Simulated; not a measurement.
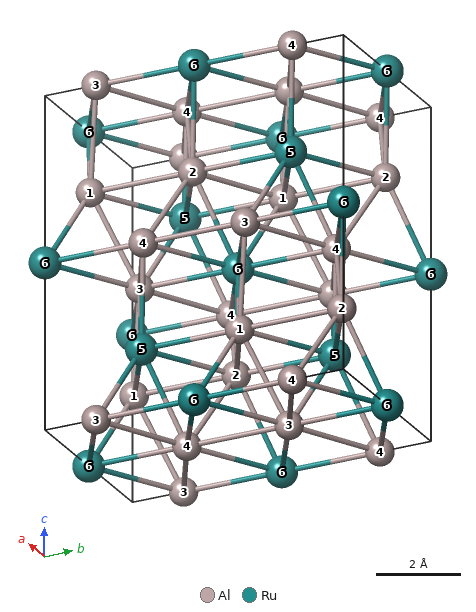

Reference structure: solid Al2Ru (set up in Fddd). The picture is a ball-and-stick view of the conventional cell (4 times the calculation's cell), seen from a free direction. Lengths and directions refer to the drawn axes.

Computed with an electronic-structure code, DFT PBEsol, scalar-relativistic, plane waves, PAW. (plane-wave cutoff 420 eV; k-point mesh 10 × 10 × 10; occupations gaussian; smearing width 0.01 eV; no spin polarisation)

The variant: The crystal is put under a hydrostatic pressure of 60 GPa. Cell and atoms are relaxed at that pressure.

**What is the effect?**

The drawn cell changes as follows: a 4.701 → 4.388 Å (−6.7 %), b 7.975 → 7.363 Å (−7.7 %), c 8.770 → 8.227 Å (−6.2 %); the volume changes by −19.1 %. The largest moves relative to the cell, 0.018 Å, are those of Al1, Al2, Al3 and Al4. Al4 goes along +b. Ru stays in place. Some distances before and after: Al–Al 2.728 → 2.483 Å, Al–Ru 2.718 → 2.521 Å, Al–Ru 2.623 → 2.440 Å, Al–Al 2.594 → 2.418 Å. The space group stays Fddd (No. 70). Energy change: +408 meV per atom. Pressure: 0.0 GPa before, 60.0 GPa after. The gap on the k-mesh goes from 0.08 to 0.14 eV.

The changed structure in the same view:

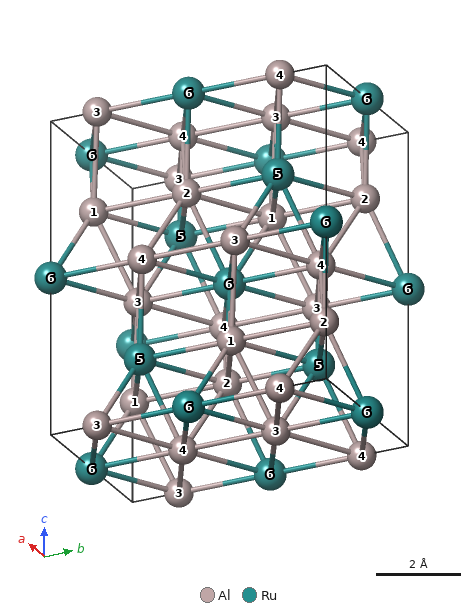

Of two of the runs behind this (inputs of 6 atoms), the shorter took 29 s of wall time and the longer 45 s, on 1 to 2 threads of AMD EPYC 9R45 (Zen 5) or Intel Xeon 6975P-C (Granite Rapids). Among them: PBEsol cell relaxation, 29 s on 2 threads. The hosts were shared, and the program was a development build.
